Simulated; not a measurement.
# CuI (P4/nmm): reference runs

How does CuI come out in PBE? The cell is run as given and disturbed.

All numbers are computed with an electronic-structure code; they aren't measurements. Logs are shortened: lines on timing, memory, paths and dates and some standing lists are left out, and cuts for length are marked.

### Step 1. The crystal as given

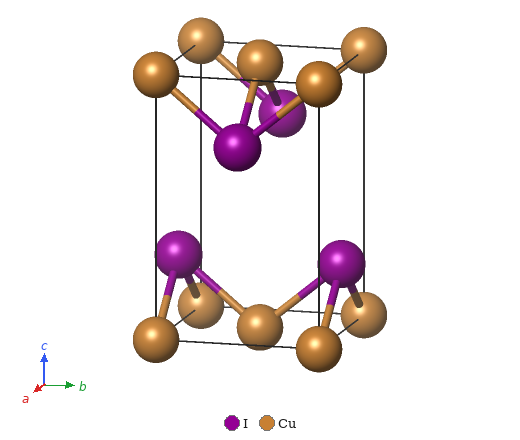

The structure, seen slightly off an axis (iodine purple, copper orange).

Measurements of this composition are mostly on another form, of space group No. 216.

### Step 2. Single point, PBE

Contents of input.yaml:

```yaml
crystal:
  lattice:
    - [4.09019619, 0.0, 0.0]
    - [0.0, 4.09019619, 0.0]
    - [0.0, 0.0, 6.55145804]
  atoms:
    - { symbol: I, position: [0.0, 0.5, 0.74303436] }
    - { symbol: I, position: [0.5, 0.0, 0.25696564] }
    - { symbol: Cu, position: [0.0, 0.0, 0.0] }
    - { symbol: Cu, position: [0.5, 0.5, 0.0] }
kpoints:
  mp_grid: { grid: [7, 7, 4] }
scf:
  occupations: { method: fermi_dirac, width: 0.05 }
hamiltonian:
  xc: pbe
  pseudopotentials: { kind: all_electron, lapw: { basis_error: 0.001 } }
output:
  forces: true
  stress: true
  eigenvalues: true
  populations: true
```

Potentials or basis: all-electron LAPW, scalar-relativistic.

Command:

```sh
$ dft run input.yaml --threads 2 --pin off --max-ram 6144MiB --backend cpu --events-out ev --progress --plain --runs-dir out
```

Log:

```text
Warning: RAYON_NUM_THREADS=2 ignored (pool sized by the plan → 2); use --threads N
I: projections on atomic orbitals take those of the free atom 1s2 2s2 2p6 3s2 3p6 3d10 4s2 4p6 4d10 5s2 5p5, of charge +0.00 (hamiltonian.pseudopotentials.projection_atoms)
Cu: projections on atomic orbitals take those of the free atom 1s2 2s2 2p6 3s2 3p6 3d10 4s1, of charge +0.00 (hamiltonian.pseudopotentials.projection_atoms)
LAPW: plane waves up to 8.517 Å⁻¹, error target 1.0e-3 eV per atom; small_component_spin mean_spin; Cu in spheres of 1.313 Å, 19 of its electrons in bands, Dirac shells []; I in spheres of 1.336 Å, 25 of its electrons in bands, Dirac shells [] (how accurate: hamiltonian.pseudopotentials.lapw.basis_error, Limitations)
Engine: dft, x86_64-unknown-linux-gnu
Pseudopotentials: kind: all_electron
Pseudopotential: I, LAPW, valence charge 25, lapw/all_electron/scalar/gaussian/I, Koelling and Harmon's equation, gaussian nucleus
Pseudopotential: Cu, LAPW, valence charge 19, lapw/all_electron/scalar/gaussian/Cu, Koelling and Harmon's equation, gaussian nucleus
Functional definition: PBE
  parameter kappa = 0.804
  parameter beta = 0.06672455060314922
  exchange = pbe_x(kappa = kappa, mu = beta*pi^2/3)
  correlation = pbe_c(beta = beta)
Crystal: 4 atoms, lattice volume = 109.604 Å³
Basis set: ecut = 276.3524165058234 eV, 1153 PW (Γ), exchange–correlation at level 2
Bands: 53, of which v1, the nominal top of the filled ones, is band 44 counted from 1 (43 counted from 0)
Symmetry: 16 space group operations
Space group: P4/nmm (ITA 129), of the structure as read, at distance tolerance 4.8e-5 Å
k-points: 30 of 196
Non-local potential: I, projectors of the file, none
Non-local potential: Cu, projectors of the file, none
Initial density: superposition of atomic densities (chi_scale 0.1, normalization cell, long waves kept (reshape's long-wave potential 0.29 eV rms))
Initial wavefunctions: plane waves of lowest kinetic energy (no species holds an atomic orbital)
Functional: x = pbe(κ = 0.804, μ = 0.2195149727645171), c = pbe(β = 0.06672455060314922)
iter 1 solved again at ethr=3.87e-4 eV; its pass at ethr=1.00e-1 eV (dr2=3.41e-1 eV) is discarded
SCF iter   1: F=—  HF=-477353.487246 eV  |F-HF|=—  |Δ(HF+E_count)|=         —  Δρ=1.71e-2  dr2=3.43e-1  ethr=3.87e-4  ⟨swp⟩=2.8  Hψ=10630  notcnv=0
preconditioner: auto → Resta (q_TF=auto, 2.630 Å⁻¹)  ε∞=6.6  [insulator: Δε(μ)=0.915 eV  Ē_g=9.010 eV  σ=0.050 eV  W_gap=1.00  n_scr=36 (ndim 8)  ℏωp=21.3 eV  f_vac=0.231  D(μ)=0.00/eV (n_scr^D=0)  ε∞_Penn≈6.6]
SCF iter   2: F=—  HF=-477354.376962 eV  |F-HF|=—  |Δ(HF+E_count)|=   8.90e-1  Δρ=1.29e-2  dr2=7.73e-1  ethr=3.87e-4  ⟨swp⟩=3.0  Hψ=5463  notcnv=0
SCF iter   3: F=—  HF=-477353.047448 eV  |F-HF|=—  |Δ(HF+E_count)|=    1.33e0  Δρ=6.58e-3  dr2=2.23e-1  ethr=3.87e-4  ⟨swp⟩=3.0  Hψ=5041  notcnv=0
iter 4 solved again at ethr=2.11e-5 eV; its pass at ethr=2.54e-4 eV (dr2=1.85e-2 eV) is discarded
SCF iter   4: F=—  HF=-477352.897443 eV  |F-HF|=—  |Δ(HF+E_count)|=   1.50e-1  Δρ=3.45e-3  dr2=1.86e-2  ethr=2.11e-5  ⟨swp⟩=2.0  Hψ=8106  notcnv=0
SCF iter   5: F=—  HF=-477352.885222 eV  |F-HF|=—  |Δ(HF+E_count)|=         —  Δρ=1.11e-3  dr2=2.17e-3  ethr=2.11e-5  ⟨swp⟩=2.0  Hψ=4571  notcnv=0
the basis was enlarged: its passes take 341.1 KiB over the memory plan, 2 of 2 planned eigensolver slots
SCF iter   6: F=—  HF=-477352.883915 eV  |F-HF|=—  |Δ(HF+E_count)|=   1.31e-3  Δρ=3.64e-4  dr2=2.85e-4  ethr=2.46e-6  ⟨swp⟩=2.3  Hψ=4605  notcnv=0
SCF iter   7: F=—  HF=-477352.884104 eV  |F-HF|=—  |Δ(HF+E_count)|=   1.90e-4  Δρ=1.34e-4  dr2=6.87e-5  ethr=3.24e-7  ⟨swp⟩=3.0  Hψ=4700  notcnv=0
SCF iter   8: F=—  HF=-477352.884147 eV  |F-HF|=—  |Δ(HF+E_count)|=   4.25e-5  Δρ=6.33e-5  dr2=1.38e-5  ethr=7.80e-8  ⟨swp⟩=3.0  Hψ=4766  notcnv=0
SCF iter   9: F=—  HF=-477352.884151 eV  |F-HF|=—  |Δ(HF+E_count)|=   4.27e-6  Δρ=2.64e-5  dr2=1.96e-6  ethr=1.57e-8  ⟨swp⟩=3.0  Hψ=4795  notcnv=0
SCF iter  10: F=—  HF=-477352.884151 eV  |F-HF|=—  |Δ(HF+E_count)|=   1.99e-7  Δρ=3.58e-6  dr2=2.28e-8  ethr=2.23e-9  ⟨swp⟩=3.0  Hψ=4940  notcnv=0
SCF iter  11: F=-477352.884151 eV  HF=-477352.884151 eV  |F-HF|=3.21e-8  |Δ(HF+E_count)|=   2.58e-8  Δρ=1.58e-6  dr2=6.00e-9  ethr=2.59e-11  ⟨swp⟩=3.0  Hψ=4882  notcnv=0
SCF 1 converged in 11 iterations: F = -477352.884151 eV  dr2 = 6.00e-9
SCF converged after 11 iterations
Free energy (F): -477352.884151 eV
Harris-Foulkes:  -477352.884151 eV  (|F-HF|=3.21e-8)
Internal energy: -477352.884151 eV  (E = F + TS)
E sigma→0 (E₀):  -477352.884151 eV
Fermi energy:    10.207776 eV
--- Per-component energies (eV) ---
  E_band       = -3669.788616
  E_kinetic    = 501505.982828
  E_xc         = -13564.375508
  E_electrostatic = -965294.491471  (all electrons and nuclei)
  E_smearing   = -0.000000  (= −TS)
  E_closure    = 0.000000  (closes the sum)
  E_atoms      = -477341.821958  (free atoms, spherical and without spin; not in F)
  Σ components = -477352.884151   (vs F -477352.884151, Δ=0.00e0)
  Basis errors (estimates in eV, not in F): energy 4.3e-4 per atom: plane waves 3.9e-4 (2.2e-4 summed), levels above the bands 1.1e-65, relativity 5.5e-8, radial functions 4.0e-5, core shells 7.7e-9; eigenvalues (radial functions only) 1.1e-6; not estimated: angular momenta, meshes, grids; target (lapw.basis_error) 1.0e-3; muffin-tin radii Cu 1.313 Å, I 1.336 Å
--- Forces (eV/Å), atoms counted from 1 ---
  atom   1  I      0.00000000     0.00000000    -0.14759838
  atom   2  I      0.00000000     0.00000000     0.14759838
  atom   3  Cu     0.00000000     0.00000000     0.00000000
  atom   4  Cu     0.00000000     0.00000000     0.00000000
  max |Σ_I F_I| component: 0.00e0 eV/Å
--- Stress (GPa, compression-positive) ---
        1.222249       0.000000       0.000000
        0.000000       1.222249       0.000000
        0.000000       0.000000       1.524759
  P = ⅓ Tr σ = 1.3231 GPa (13.231 kbar)
--- Band table (eV; the first three rows and the last of 30) ---
  k-point 0: bands = ["-166.3710", "-166.3710", "-113.3866", "-113.3866", "-113.3511", "-113.3511", "-113.3511", "-113.3511", "-102.2089", "-102.2075", "-59.6308", "-59.6308", "-59.6191", "-59.6191", "-59.6107", "-59.6086", "-36.1745", "-36.1745", "-36.1685", "-36.1685", "-36.1681", "-36.1681", "-36.1382", "-36.1380", "-36.1340", "-36.1338", "-4.5566", "-3.8736", "3.5613", "5.5916", "5.7930", "5.7930", "6.0913", "6.0913", "6.7468", "7.4062", "7.5334", "7.8952", "8.0186", "8.0186", "8.2303", "8.5710", "9.3607", "9.3607", "10.9708", "12.4088", "12.7447", "14.3411", "14.3411", "14.4238", "17.8304", "18.0800", "18.5971"]
  k-point 1: bands = ["-166.3710", "-166.3710", "-113.3866", "-113.3866", "-113.3511", "-113.3511", "-113.3511", "-113.3511", "-102.2089", "-102.2075", "-59.6308", "-59.6308", "-59.6191", "-59.6191", "-59.6107", "-59.6086", "-36.1745", "-36.1745", "-36.1684", "-36.1684", "-36.1681", "-36.1681", "-36.1382", "-36.1380", "-36.1340", "-36.1339", "-4.4862", "-3.9657", "3.8051", "5.3237", "5.7306", "5.7306", "6.1812", "6.1812", "6.7469", "7.4444", "7.5384", "7.8952", "8.0481", "8.0481", "8.2303", "8.2563", "9.2249", "9.2249", "11.7020", "12.4868", "12.8630", "14.0964", "14.6630", "14.6630", "16.3438", "17.6013", "18.8908"]
  k-point 2: bands = ["-166.3710", "-166.3710", "-113.3866", "-113.3866", "-113.3511", "-113.3511", "-113.3511", "-113.3511", "-102.2089", "-102.2075", "-59.6308", "-59.6308", "-59.6191", "-59.6191", "-59.6107", "-59.6086", "-36.1745", "-36.1745", "-36.1683", "-36.1683", "-36.1682", "-36.1682", "-36.1382", "-36.1380", "-36.1339", "-36.1339", "-4.3765", "-4.0967", "4.2025", "4.8963", "5.6865", "5.6865", "6.2535", "6.2535", "6.7469", "7.4923", "7.5434", "7.8952", "8.0257", "8.0856", "8.0856", "8.2303", "9.0855", "9.0855", "12.5894", "12.6258", "12.8696", "13.7913", "15.0499", "15.0499", "15.4401", "16.7548", "18.2311"]
  k-point 29: bands = ["-166.3710", "-166.3710", "-113.3866", "-113.3866", "-113.3511", "-113.3511", "-113.3511", "-113.3511", "-102.2082", "-102.2082", "-59.6319", "-59.6313", "-59.6188", "-59.6182", "-59.6097", "-59.6096", "-36.1739", "-36.1739", "-36.1685", "-36.1685", "-36.1685", "-36.1685", "-36.1366", "-36.1366", "-36.1343", "-36.1343", "-3.7138", "-3.6980", "4.0557", "4.1431", "5.1035", "5.2465", "5.6153", "5.7274", "7.0589", "7.0907", "7.2697", "7.3246", "7.6190", "7.7077", "7.7739", "7.8085", "8.3868", "8.4649", "13.2133", "13.2220", "13.4313", "13.5233", "15.1695", "15.4724", "15.9271", "16.3096", "19.8991"]
--- Löwdin populations: 4 sites ---
  site symbol       q [e]
     0      I     53.2622
     1      I     53.2622
     2     Cu     28.5457
     3     Cu     28.5457
  spilling = 0.002343 (of n_electrons = 164.000000)
```

It took 35 s on 2 threads of Intel Xeon Platinum 8259CL at 2.50GHz (Skylake/Cascade Lake), shared host; peak memory 0.6 GiB.

Results:

```yaml
Free_energy: -477352.8842 eV
Pressure: 1.3 GPa
Largest_force: 0.148 eV/Å
Band_gap_on_the_k_mesh: 1.61 eV, direct
Loewdin_charges: I -0.26; Cu +0.45 e
```

Forces on the atoms (eV/Å):
```
I    0.000  0.000 -0.148
I    0.000  0.000  0.148
Cu   0.000  0.000  0.000
Cu   0.000  0.000  0.000
```

Caveat: the atomic charges don't sum to the cell's charge; spin-orbit coupling is left out, which moves the levels of the heavy elements; this functional lacks dispersion, which binds the layers, so pressure and spacing across them come out too large.

### Step 3. Single point, PBE (atoms moved at random, drawn with an rms of 0.05 Å)

input.yaml, as its differences from that of step 2:

```diff
@@ -6,6 +6,6 @@
   atoms:
-    - { symbol: I, position: [0.0, 0.5, 0.74303436] }
-    - { symbol: I, position: [0.5, 0.0, 0.25696564] }
-    - { symbol: Cu, position: [0.0, 0.0, 0.0] }
-    - { symbol: Cu, position: [0.5, 0.5, 0.0] }
+    - { symbol: I, position: [7.0e-06, 0.504921, 0.748609] }
+    - { symbol: I, position: [0.509592, 0.003544, 0.262596] }
+    - { symbol: Cu, position: [-0.002866, 0.009955, 0.002662] }
+    - { symbol: Cu, position: [0.50532, 0.494842, -0.002898] }
 kpoints:
```

Potentials or basis: all-electron LAPW, scalar-relativistic.

Command:

```sh
$ dft run input.yaml --threads 2 --pin off --max-ram 6144MiB --backend cpu --events-out ev --progress --plain --runs-dir out
```

Log:

```text
Warning: RAYON_NUM_THREADS=2 ignored (pool sized by the plan → 2); use --threads N
I: projections on atomic orbitals take those of the free atom 1s2 2s2 2p6 3s2 3p6 3d10 4s2 4p6 4d10 5s2 5p5, of charge +0.00 (hamiltonian.pseudopotentials.projection_atoms)
Cu: projections on atomic orbitals take those of the free atom 1s2 2s2 2p6 3s2 3p6 3d10 4s1, of charge +0.00 (hamiltonian.pseudopotentials.projection_atoms)
LAPW: plane waves up to 8.729 Å⁻¹, error target 1.0e-3 eV per atom; small_component_spin mean_spin; Cu in spheres of 1.286 Å, 19 of its electrons in bands, Dirac shells []; I in spheres of 1.311 Å, 25 of its electrons in bands, Dirac shells [] (how accurate: hamiltonian.pseudopotentials.lapw.basis_error, Limitations)
[... 9 set-up lines as earlier in the session ...]
Crystal: 4 atoms, lattice volume = 109.604 Å³
Basis set: ecut = 290.30048143926564 eV, 1239 PW (Γ), exchange–correlation at level 2
Bands: 53, of which v1, the nominal top of the filled ones, is band 44 counted from 1 (43 counted from 0)
Symmetry: 1 space group operations
Space group: P1 (ITA 1), of the structure as read, at distance tolerance 4.8e-5 Å
k-points: 99 of 196 (time reversal used)
[... 5 set-up lines as earlier in the session ...]
iter 1 solved again at ethr=4.44e-4 eV; its pass at ethr=1.00e-1 eV (dr2=3.91e-1 eV) is discarded
SCF iter   1: F=—  HF=-477353.481154 eV  |F-HF|=—  |Δ(HF+E_count)|=         —  Δρ=1.83e-2  dr2=3.93e-1  ethr=4.44e-4  ⟨swp⟩=2.4  Hψ=35029  notcnv=0
preconditioner: auto → Resta (q_TF=auto, 2.630 Å⁻¹)  ε∞=6.6  [insulator: Δε(μ)=0.914 eV  Ē_g=9.014 eV  σ=0.050 eV  W_gap=1.00  n_scr=36 (ndim 8)  ℏωp=21.3 eV  f_vac=0.234  D(μ)=0.00/eV (n_scr^D=0)  ε∞_Penn≈6.6]
SCF iter   2: F=—  HF=-477354.345072 eV  |F-HF|=—  |Δ(HF+E_count)|=   8.64e-1  Δρ=1.31e-2  dr2=7.66e-1  ethr=4.44e-4  ⟨swp⟩=3.0  Hψ=18069  notcnv=0
SCF iter   3: F=—  HF=-477353.027079 eV  |F-HF|=—  |Δ(HF+E_count)|=    1.32e0  Δρ=6.56e-3  dr2=2.13e-1  ethr=4.44e-4  ⟨swp⟩=3.0  Hψ=16611  notcnv=0
iter 4 solved again at ethr=2.22e-5 eV; its pass at ethr=2.42e-4 eV (dr2=1.95e-2 eV) is discarded
SCF iter   4: F=—  HF=-477352.886282 eV  |F-HF|=—  |Δ(HF+E_count)|=   1.41e-1  Δρ=3.61e-3  dr2=1.96e-2  ethr=2.22e-5  ⟨swp⟩=2.0  Hψ=26756  notcnv=0
SCF iter   5: F=—  HF=-477352.874318 eV  |F-HF|=—  |Δ(HF+E_count)|=         —  Δρ=1.14e-3  dr2=2.23e-3  ethr=2.22e-5  ⟨swp⟩=2.0  Hψ=15073  notcnv=0
the basis was enlarged: its passes take 377.9 KiB over the memory plan, 2 of 2 planned eigensolver slots
SCF iter   6: F=—  HF=-477352.873274 eV  |F-HF|=—  |Δ(HF+E_count)|=   1.04e-3  Δρ=3.74e-4  dr2=2.95e-4  ethr=2.53e-6  ⟨swp⟩=2.2  Hψ=15204  notcnv=0
SCF iter   7: F=—  HF=-477352.873796 eV  |F-HF|=—  |Δ(HF+E_count)|=   5.22e-4  Δρ=3.29e-4  dr2=2.63e-4  ethr=3.35e-7  ⟨swp⟩=3.0  Hψ=16455  notcnv=0  recentre
SCF iter   8: F=—  HF=-477352.873375 eV  |F-HF|=—  |Δ(HF+E_count)|=   4.21e-4  Δρ=2.00e-4  dr2=9.38e-5  ethr=2.99e-7  ⟨swp⟩=3.0  Hψ=15986  notcnv=0
SCF iter   9: F=—  HF=-477352.873439 eV  |F-HF|=—  |Δ(HF+E_count)|=   6.37e-5  Δρ=6.90e-5  dr2=1.33e-5  ethr=1.07e-7  ⟨swp⟩=3.0  Hψ=15869  notcnv=0
SCF iter  10: F=—  HF=-477352.873452 eV  |F-HF|=—  |Δ(HF+E_count)|=   1.39e-5  Δρ=1.72e-5  dr2=5.57e-7  ethr=1.51e-8  ⟨swp⟩=3.0  Hψ=16352  notcnv=0
SCF iter  11: F=-477352.873454 eV  HF=-477352.873454 eV  |F-HF|=3.39e-8  |Δ(HF+E_count)|=   1.35e-6  Δρ=3.75e-6  dr2=2.42e-8  ethr=6.33e-10  ⟨swp⟩=3.0  Hψ=16566  notcnv=0
SCF 1 converged in 11 iterations: F = -477352.873454 eV  dr2 = 2.42e-8
SCF converged after 11 iterations
Free energy (F): -477352.873454 eV
Harris-Foulkes:  -477352.873454 eV  (|F-HF|=3.39e-8)
Internal energy: -477352.873454 eV  (E = F + TS)
E sigma→0 (E₀):  -477352.873454 eV
Fermi energy:    10.208125 eV
--- Per-component energies (eV) ---
  E_band       = -3670.068958
  E_kinetic    = 501506.139696
  E_xc         = -13564.393980
  E_electrostatic = -965294.619169  (all electrons and nuclei)
  E_smearing   = -0.000000  (= −TS)
  E_closure    = 0.000000  (closes the sum)
  E_atoms      = -477341.821958  (free atoms, spherical and without spin; not in F)
  Σ components = -477352.873454   (vs F -477352.873454, Δ=0.00e0)
  Basis errors (estimates in eV, not in F): energy 4.4e-4 per atom: plane waves 4.0e-4 (2.3e-4 summed), levels above the bands 7.1e-66, relativity 6.4e-8, radial functions 3.8e-5, core shells 1.4e-8; eigenvalues (radial functions only) 7.2e-7; not estimated: angular momenta, meshes, grids; target (lapw.basis_error) 1.0e-3; muffin-tin radii Cu 1.286 Å, I 1.311 Å
--- Forces (eV/Å), atoms counted from 1 ---
  atom   1  I      0.10443874     0.06764579    -0.29344059
  atom   2  I     -0.12189052    -0.06245137     0.03783081
  atom   3  Cu     0.09160400    -0.04265215     0.07525512
  atom   4  Cu    -0.07415267     0.03745776     0.18036751
  max |Σ_I F_I| component: 1.29e-5 eV/Å
--- Stress (GPa, compression-positive) ---
        1.481221      -0.005464      -0.518040
       -0.005464       1.136079      -0.318262
       -0.518040      -0.318262       1.598186
  P = ⅓ Tr σ = 1.4052 GPa (14.052 kbar)
--- Band table (eV; the first three rows and the last of 99) ---
  k-point 0: bands = ["-166.4377", "-166.3031", "-113.4505", "-113.4206", "-113.4184", "-113.3217", "-113.2825", "-113.2801", "-102.2178", "-102.2143", "-59.6444", "-59.6385", "-59.6304", "-59.6265", "-59.6142", "-59.6121", "-36.2396", "-36.2364", "-36.2336", "-36.2085", "-36.2039", "-36.1091", "-36.1021", "-36.0994", "-36.0663", "-36.0627", "-4.5710", "-3.8628", "3.5578", "5.5776", "5.7295", "5.7844", "6.0969", "6.1479", "6.7400", "7.4011", "7.5271", "7.8807", "8.0039", "8.0249", "8.2209", "8.5709", "9.3449", "9.3669", "10.9745", "12.4049", "12.7427", "14.3284", "14.3452", "14.4493", "17.8203", "18.0748", "18.5981"]
  k-point 1: bands = ["-166.4377", "-166.3031", "-113.4505", "-113.4206", "-113.4184", "-113.3217", "-113.2825", "-113.2801", "-102.2178", "-102.2143", "-59.6444", "-59.6385", "-59.6304", "-59.6265", "-59.6142", "-59.6121", "-36.2396", "-36.2364", "-36.2336", "-36.2085", "-36.2039", "-36.1091", "-36.1021", "-36.0994", "-36.0663", "-36.0627", "-4.5041", "-3.9514", "3.8011", "5.3162", "5.6763", "5.7287", "6.1750", "6.2277", "6.7404", "7.4393", "7.5320", "7.8814", "8.0330", "8.0541", "8.2208", "8.2566", "9.2092", "9.2316", "11.7042", "12.4821", "12.8613", "14.0956", "14.6641", "14.6807", "16.3397", "17.6010", "18.8777"]
  k-point 2: bands = ["-166.4377", "-166.3031", "-113.4505", "-113.4206", "-113.4184", "-113.3217", "-113.2825", "-113.2801", "-102.2178", "-102.2143", "-59.6444", "-59.6385", "-59.6304", "-59.6265", "-59.6142", "-59.6121", "-36.2396", "-36.2364", "-36.2336", "-36.2085", "-36.2039", "-36.1091", "-36.1021", "-36.0993", "-36.0663", "-36.0627", "-4.4063", "-4.0706", "4.1962", "4.8935", "5.6366", "5.6878", "6.2416", "6.2956", "6.7408", "7.4872", "7.5367", "7.8820", "8.0236", "8.0716", "8.0926", "8.2208", "9.0697", "9.0926", "12.5822", "12.6234", "12.8733", "13.7931", "15.0469", "15.0698", "15.4398", "16.7521", "18.2253"]
  k-point 98: bands = ["-166.4377", "-166.3031", "-113.4505", "-113.4206", "-113.4184", "-113.3217", "-113.2825", "-113.2801", "-102.2177", "-102.2144", "-59.6433", "-59.6351", "-59.6325", "-59.6285", "-59.6146", "-59.6122", "-36.2392", "-36.2366", "-36.2336", "-36.2077", "-36.2041", "-36.1088", "-36.1023", "-36.0994", "-36.0654", "-36.0629", "-4.0254", "-3.8078", "3.9530", "4.1672", "5.2405", "5.5730", "5.8147", "5.9924", "7.1661", "7.2898", "7.3199", "7.3799", "7.5581", "7.6246", "8.2437", "8.2787", "8.6619", "8.7805", "12.3181", "12.7568", "14.0332", "14.5683", "15.2949", "15.6342", "16.5170", "16.9341", "18.9240"]
--- Löwdin populations: 4 sites ---
  site symbol       q [e]
     0      I     53.2471
     1      I     53.2771
     2     Cu     28.5457
     3     Cu     28.5456
  spilling = 0.002344 (of n_electrons = 164.000000)
```

It took 2.3 min on 2 threads of Intel Xeon Platinum 8259CL at 2.50GHz (Skylake/Cascade Lake), shared host; peak memory 1.1 GiB.

Results:

| Item | Value |
| --- | --- |
| Free energy | -477352.8735 eV |
| Pressure | 1.4 GPa |
| Largest force | 0.319 eV/Å |
| Band gap on the k mesh | 1.61 eV, direct |
| Loewdin charges | I -0.25, -0.28; Cu +0.45 e |

Forces in eV/Å, atoms in the order of the input:
```
I    0.104  0.068 -0.293
I   -0.122 -0.062  0.038
Cu   0.092 -0.043  0.075
Cu  -0.074  0.037  0.180
```

Stress tensor (GPa, compression positive):
```
 1.48 -0.01 -0.52
-0.01  1.14 -0.32
-0.52 -0.32  1.60
```

Levels at points of the mesh, in eV from the valence-band top:
| k point | band 41 | band 42 | band 43 | band 44 | band 45 | band 46 | band 47 | band 48 |
| --- | --- | --- | --- | --- | --- | --- | --- | --- |
| (0.00, 0.00, 0.00) | -1.15 | -0.80 | -0.02 | 0.00 | 1.61 | 3.04 | 3.38 | 4.96 |
| (0.00, 0.00, -0.50) | -1.27 | -1.15 | -0.30 | -0.27 | 3.22 | 3.26 | 3.51 | 4.43 |

Caveat: the atomic charges don't sum to the cell's charge; spin-orbit coupling is left out, which moves the levels of the heavy elements.
